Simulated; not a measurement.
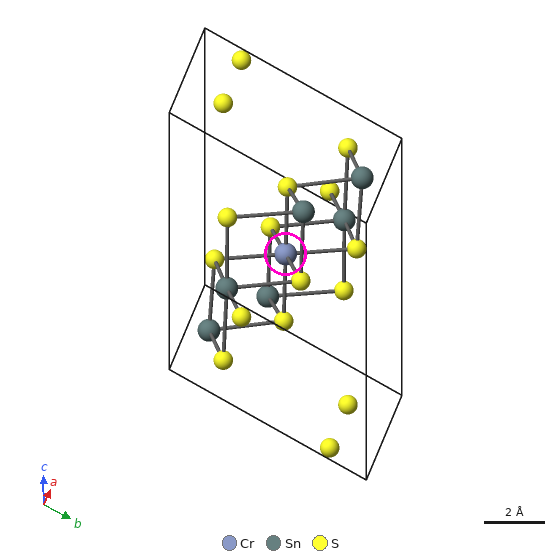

We look at a ball-and-stick model of the crystal from a general direction. The edges of the supercell are marked. The host is SnS2, in a cell of 18 sites, and the cell carries a charge of -1. A ring marks the defect's site.

### Identify the point defect.

Chromium on a tin site (a substitutional impurity). It is bonded to six S in an octahedral arrangement at about 2.4 Å.

The calculation used DFT PBE, scalar-relativistic, plane waves, PAW, with plane waves up to 420 eV, k-point mesh 2×2×2, Gaussian smearing of 0.01 eV, collinear spins.

### Is a magnetic moment found?

Yes, a net moment of 3.0 μB per cell in this solution.

The atoms were relaxed in the host's cell with DFT PBE, scalar-relativistic, plane waves, PAW.

Cost: the PBE relaxation behind this (18 atoms in its input) needed 40 s of wall time on 4 threads of Intel Xeon at 2.5 GHz (Skylake/Cascade Lake), with a peak memory of 1.4 GiB. The machine was shared, so the time is rough. The program was a development build.
